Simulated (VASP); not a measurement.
## Two runs on Al2Cu

System: Al2Cu (I4/mmm, 3 atoms in the cell).
Method of the first run: Kohn-Sham DFT of a periodic cell, PBE, VASP PAW PBE potentials, recommended, no spin polarisation (VASP 6.6.1).

The structure derives from a Materials Project entry. 

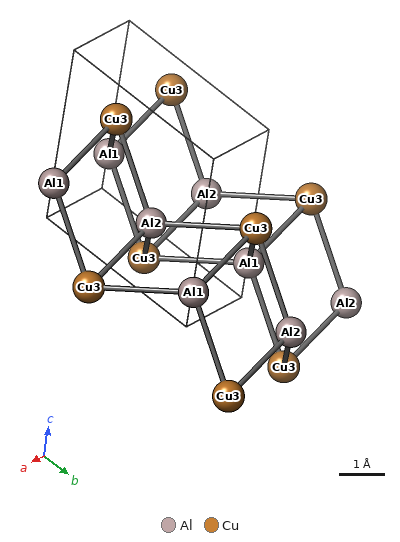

Figure 1. The structure as given in the input (ball-and-stick view of the cell of the calculation, repeated 2 × 2 × 1, seen slightly off an axis; atoms are numbered from 1 in the order of the input). Near neighbours in the crystal (not all of them lie inside the picture): Al has 4 Cu at 2.48 Å; Cu has 8 Al at 2.48 Å.

### INCAR, the first run
```
SYSTEM = Al2Cu
PREC     = Accurate       ! precision mode
ENCUT    = 600            ! plane-wave cutoff, eV
EDIFF    = 1E-7           ! SCF threshold, eV
ISMEAR   = 0              ! smearing method
SIGMA    = 0.1            ! smearing width, eV
LREAL    = .False.        ! projectors in reciprocal space
LASPH    = .True.         ! aspherical terms in the spheres
NELM     = 80             ! most SCF steps
ALGO     = Fast           ! electronic algorithm
ISIF     = 3              ! what is computed and relaxed
LWAVE    = .False.        ! write WAVECAR
LCHARG   = .False.        ! write CHGCAR
GGA      = PE             ! functional
IBRION   = 2              ! ionic algorithm
NSW      = 90             ! ionic steps
EDIFFG   = -0.005         ! ionic threshold
```

### KPOINTS, the first run
```
Automatic mesh
0
Gamma
  14 14 14
  0 0 0
```

### POSCAR, the first run
```
Al2Cu
1.0
   -2.0303375000      2.0303375000      2.8510940000
    2.0303375000     -2.0303375000      2.8510940000
    2.0303375000      2.0303375000     -2.8510940000
Al Cu
2 1
Direct
    0.7500000000      0.2500000000      0.5000000000
    0.2500000000      0.7500000000      0.5000000000
    0.5000000000      0.5000000000      0.0000000000
```

Launched with:
```bash
cat potpaw_PBE.64/Al/POTCAR potpaw_PBE.64/Cu/POTCAR > POTCAR
mpirun -np 1 vasp_std > vasp.out
```

Hardware: 1 thread of Intel Xeon (Granite Rapids), 176 GiB of memory available, shared host.

### OSZICAR and lines of OUTCAR (the first run)
```
N       E                     dE             d eps       ncg     rms          rms(c)
DAV:   1     0.747723330819E+02    0.74772E+02   -0.77716E+03  5860   0.169E+03
DAV:   2    -0.104003188746E+02   -0.85173E+02   -0.79486E+02  5908   0.263E+02
DAV:   3    -0.140315914362E+02   -0.36313E+01   -0.34679E+01  7700   0.701E+01
DAV:   4    -0.141102121235E+02   -0.78621E-01   -0.78318E-01  7516   0.818E+00
DAV:   5    -0.141130145952E+02   -0.28025E-02   -0.28022E-02  8492   0.166E+00    0.152E+01
RMM:   6    -0.159476667961E+02   -0.18347E+01   -0.53808E+01  6071   0.147E+02    0.128E+01
RMM:   7    -0.118045298588E+02    0.41431E+01   -0.18261E+01  5864   0.913E+01    0.179E+00
[...]
   7 F= -.11749275E+02 E0= -.11746637E+02  d E =-.126955E-05
       N       E                     dE             d eps       ncg     rms          rms(c)
DAV:   1    -0.117493788722E+02   -0.10379E-03   -0.12508E-03  7080   0.115E+00    0.855E-02
RMM:   2    -0.117493768485E+02    0.20236E-05   -0.11778E-03  5880   0.670E-01    0.696E-02
RMM:   3    -0.117492814845E+02    0.95364E-04   -0.31849E-04  5873   0.423E-01    0.166E-02
RMM:   4    -0.117492804256E+02    0.10589E-05   -0.15059E-05  6188   0.467E-02    0.711E-03
RMM:   5    -0.117492798712E+02    0.55447E-06   -0.42808E-06  5864   0.396E-02    0.720E-04
RMM:   6    -0.117492799290E+02   -0.57857E-07   -0.16312E-06  5763   0.113E-02    0.147E-03
RMM:   7    -0.117492798517E+02    0.77361E-07   -0.26220E-07  4392   0.969E-03
   8 F= -.11749280E+02 E0= -.11746644E+02  d E =-.594949E-05
[... from OUTCAR:]
  free energy    TOTEN  =       -11.74927985 eV
  energy without entropy =      -11.74400756  energy(sigma->0) =      -11.74664371
 E-fermi :   6.8851     XC(G=0): -10.3973     alpha+bet :-13.4045
  free  energy   TOTEN  =       -11.7492798517 eV
  energy  without entropy=      -11.7440075590  energy(sigma->0) =      -11.74664371
```

The second run used a changed input.

### The two runs side by side

```tsv
quantity	the first run	the second run
outcome	converged	converged
free energy per atom (eV)	−3.9164	−4.2949
energy per atom, smearing taken to zero (eV)	−3.9155	−4.2940
gap on the mesh (eV)	0.00	0.00
pressure (GPa)	0.01	0.02
volume per atom (Å³)	16.15	15.51
largest force (eV/Å)	0.000	0.000
SCF iterations	78	71
irreducible k-points	244	244
```

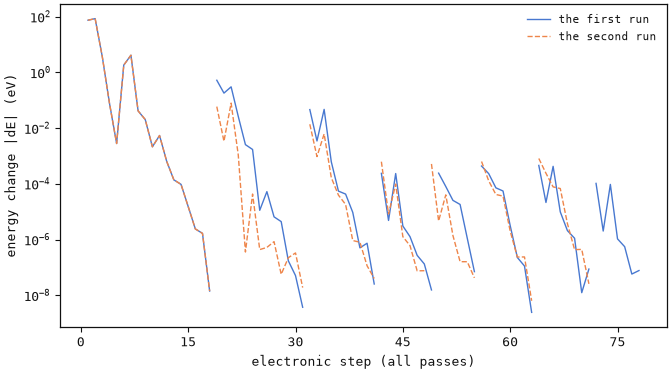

Figure 2. Convergence of the two runs: energy change |dE| against the electronic step. A break in a curve parts two SCF passes. The first run takes 78 steps in all, and the second run takes 71.

What was changed in the input?

The change (lines with − go, lines with + come):
```diff
+IVDW     = 12             ! dispersion correction
```

The total energies belong to different models, so their difference says nothing on which is more stable or more accurate. The volume per atom goes from 16.15 to 15.51 Å³. The SCF takes 71 iterations over all geometry steps against 78.

### OSZICAR and lines of OUTCAR (the second run)
```
N       E                     dE             d eps       ncg     rms          rms(c)
DAV:   1     0.747723330819E+02    0.74772E+02   -0.77716E+03  5860   0.169E+03
DAV:   2    -0.104003188746E+02   -0.85173E+02   -0.79486E+02  5908   0.263E+02
DAV:   3    -0.140315914362E+02   -0.36313E+01   -0.34679E+01  7700   0.701E+01
DAV:   4    -0.141102121235E+02   -0.78621E-01   -0.78318E-01  7516   0.818E+00
DAV:   5    -0.141130145952E+02   -0.28025E-02   -0.28022E-02  8492   0.166E+00    0.152E+01
RMM:   6    -0.159476667961E+02   -0.18347E+01   -0.53808E+01  6071   0.147E+02    0.128E+01
RMM:   7    -0.118045298588E+02    0.41431E+01   -0.18261E+01  5864   0.913E+01    0.179E+00
[...]
       N       E                     dE             d eps       ncg     rms          rms(c)
DAV:   1    -0.117252670615E+02   -0.81383E-03   -0.15522E-02  8300   0.149E+00    0.151E-01
RMM:   2    -0.117250269897E+02    0.24007E-03   -0.39606E-04  5880   0.381E-01    0.936E-02
RMM:   3    -0.117249491447E+02    0.77845E-04   -0.34779E-04  5954   0.394E-01    0.680E-02
RMM:   4    -0.117248811751E+02    0.67970E-04   -0.15491E-04  5925   0.219E-01    0.440E-03
RMM:   5    -0.117248849201E+02   -0.37451E-05   -0.37971E-05  6253   0.777E-02    0.609E-03
RMM:   6    -0.117248853551E+02   -0.43502E-06   -0.11142E-05  6025   0.521E-02    0.203E-03
RMM:   7    -0.117248857993E+02   -0.44412E-06   -0.50393E-06  6529   0.265E-02    0.148E-03
RMM:   8    -0.117248858250E+02   -0.25739E-07   -0.69042E-07  4867   0.888E-03
   7 F= -.12884634E+02 E0= -.12882149E+02  d E =-.229414E-03
[... from OUTCAR:]
  energy without entropy =      -11.71991535  energy(sigma->0) =      -11.72240059
 E-fermi :   7.2929     XC(G=0): -10.5652     alpha+bet :-13.9585
  external pressure =        0.24 kB  Pullay stress =        0.00 kB
  free  energy   TOTEN  =       -12.8846341515 eV
  energy  without entropy=      -12.8796636788  energy(sigma->0) =      -12.88214892
```

Wall times with 3 atoms in the input: PBE+D3(BJ) cell relaxation, 3.9 min; PBE cell relaxation, 4.3 min. They ran on one MPI rank of Intel Xeon 6975P-C (Granite Rapids). The times give a sense of scale, and aren't a controlled comparison. The machines were shared with other jobs, which can slow a run.
